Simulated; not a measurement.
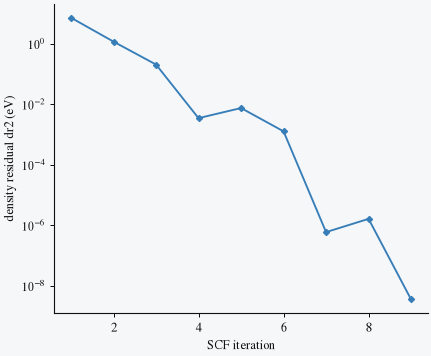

The plot shows the SCF iterations of a calculation: density residual dr2.

- system: HfO₂ (I4/mmm, 3 atoms in the cell)
- method: DFT, LDA, all-electron LAPW, scalar-relativistic; cutoff 382.54 eV, 9×9×9 k-mesh, Fermi–Dirac smearing of 0.01 eV

Did the calculation converge?

Answer. Converged, in 9 iterations. The residual falls unevenly and jumps up by a factor of two or more twice on the way down.

Read the residual at the first and at the last step drawn.

Answer. It starts near 7 and ends near 4 × 10⁻⁹ eV.

The run behind this (3 atoms in its input) needed 48 s of wall time on one thread of Arm Neoverse V2, with a peak memory of 0.53 GiB. The host was shared, so the time is rough. The program was a development build.
